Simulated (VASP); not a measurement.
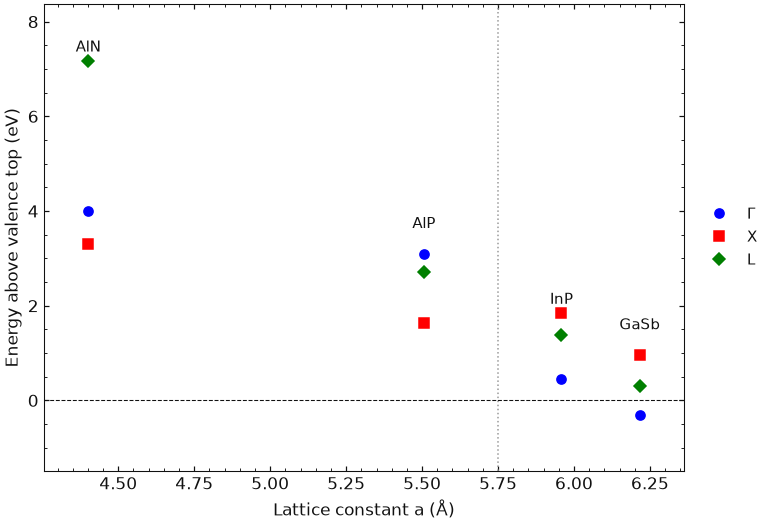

Lowest conduction level at each named k point, counted from the valence-band top at Γ, for five zincblende crystals against the lattice constant, each in the cell that this method relaxed. A negative value at Γ means that the s-like level, then filled, lies under the p-like triplet: the bands are inverted and there is no gap. All by VASP with PBE, without spin-orbit coupling, no moments; potentials: VASP PAW PBE potentials, release 64 (Al, N) (AlN); VASP PAW PBE potentials, release 64 (Al, P) (AlP); VASP PAW PBE potentials, release 64 (Ga_d, As) (GaAs); VASP PAW PBE potentials, release 64 (In_d, P) (InP); VASP PAW PBE potentials, release 64 (Ga_d, Sb) (GaSb).

| compound | a (Å) | k mesh | Γ (eV) | X (eV) | L (eV) |
| --- | --- | --- | --- | --- | --- |
| AlN | 4.401 | 18×18×18 | 4.00 | 3.31 | 7.17 |
| AlP | 5.506 | 8×8×8 | 3.09 | 1.63 | 2.72 |
| InP | 5.959 | 10×10×10 | 0.44 | 1.85 | 1.38 |
| GaSb | 6.217 | 12×12×12 | −0.30 | 0.95 | 0.31 |

### GaAs (a = 5.751 Å, dotted line) is left out. Estimate its value at Γ.

A straight line through the other values at Γ gives 1.27 eV. The run gives 0.14 eV at Γ, 1.56 eV at X and 0.86 eV at L, so the line misses by 1.12 eV: a straight line in the lattice constant doesn't capture this level.

### With the valence top at Γ, which of these have their lowest conduction level there too?

GaAs and InP (direct among these points); AlN has it at X and AlP has it at X. GaSb is inverted, with no gap.

Spin-orbit coupling is left out, which matters for Sb, In and As. LDA, GGA and most meta-GGA functionals understate gaps. AlP, GaAs, InP and GaSb: the cell was derived from a database entry in an earlier step, so it needn't be the measured one. The usual form of AlN is wurtzite. The cell was derived from a database entry in an earlier step, so it needn't be the measured one. Measured GaSb has a positive gap at its own volume; this functional understates it.

Time and hardware: 5 timed runs behind this (PBE cell relaxation; inputs of 2 atoms) needed 6.9 to 37 s of wall time each (median 18 s), on one MPI rank of Intel Xeon 6975P-C (Granite Rapids) or Intel Xeon Platinum 8488C (Sapphire Rapids). Launch command: `mpirun -np 1 vasp_std > vasp.out`. The hosts were shared, so the times are rough.
